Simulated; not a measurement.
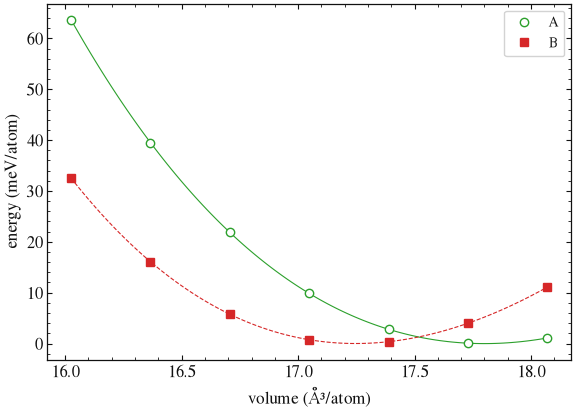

The figure shows the energy against volume, with one curve for each functional, for Ag (space group Fm-3m). The labels are replaced by letters. In alphabetical order the cases are: PBE; r2SCAN.

Computed with an electronic-structure code: plane-wave DFT, no spin polarisation; energies at scaled volumes of the given cell, shape and fractions fixed, counted from the fit's minimum, third-order Birch-Murnaghan fit. All runs: no spin polarisation.

| setting | value |
| --- | --- |
| k mesh | 11×11×11 |
| occupations | Fermi–Dirac |
| smearing width | 0.05 eV |
| potentials | built-in PAW |

Question: Which letter stands for which functional?

Answer: A: PBE; B: r2SCAN.

Run times: 16 timed runs behind this took 0.5 to 9.2 s of wall time each (median 1.2 s), on 2 threads of Arm Neoverse V1. The hosts were shared with other jobs. The program was a development build.
